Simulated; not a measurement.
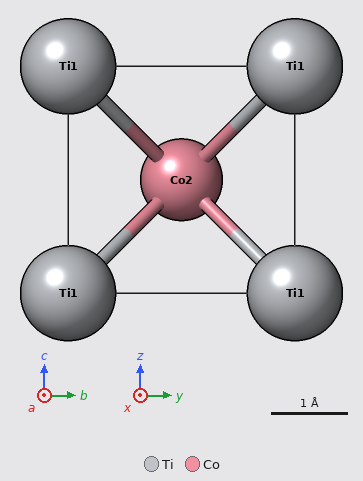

Crystalline TiCo (Pm-3m): the cell is strained along y alone, with the atoms kept at their fractional coordinates. x, y and z are the Cartesian axes of the input. The picture shows the reference cell. Style: ball-and-stick. Shown: the cell of the calculation, along the a axis.

Method: DFT PBE, scalar-relativistic, plane waves, PAW. Set-up: plane-wave cutoff 420 eV; k-point mesh 16 × 16 × 16; occupations gaussian; smearing width 0.15 eV; collinear spin. Energies (free energies at the smearing named) are counted from the cell as listed in its source, which wasn't relaxed.

```xyz
2
Lattice="2.9861 0.0000 0.0000 0.0000 2.9861 0.0000 0.0000 0.0000 2.9861" Properties=species:S:1:pos:R:3 pbc="T T T"
Ti    0.0000    0.0000    0.0000
Co    1.4931    1.4931    1.4931
```

Question: Predict the energy profile (the strain: −0.0600, −0.0450, −0.0300, −0.0150, 0.0000, 0.0150, 0.0300, 0.0450, 0.0525, 0.0600).

Answer:
```
 strain  E − E(ref) (meV/atom)
−0.0600                   38.8
−0.0450                   21.7
−0.0300                    9.5
−0.0150                    2.3
 0.0000                    0.0
 0.0150                    2.5
 0.0300                    9.7
 0.0450                   20.9
 0.0525                   27.9
 0.0600                   35.7
```

Of the computed points the lowest is at the strain 0.00, 0.0 meV/atom. The end points stand at 38.8 meV/atom (−0.06) and 35.7 meV/atom (0.06). The curvature at zero strain, (1/V) d²E/dε², is about 260 GPa; it is C₂₂ with clamped ions. The distortion takes the space group from Pm-3m to P4/mmm. At the strain −0.06 the cell of the drawing goes b 2.986 → 2.807 Å.

As a plot:

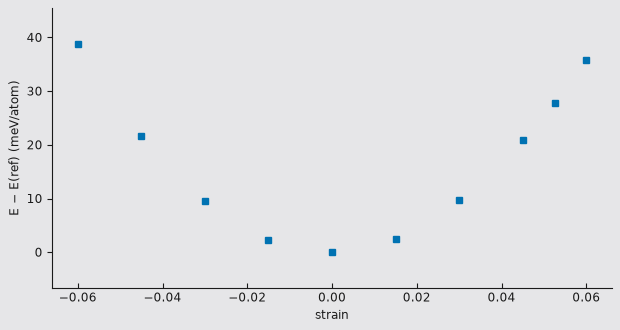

Cost: 10 of the runs behind this (PBE single point; inputs of 2 atoms) needed 15 to 41 s of wall time each (median 38 s), on one thread of Intel Xeon Platinum 8259CL (Skylake/Cascade Lake). Launch command: `dft run input.yaml --threads 1 --pin off --max-ram 2560MiB --backend cpu --events-out ev --progress --plain --runs-dir out`. The hosts were shared, and the program was a development build.
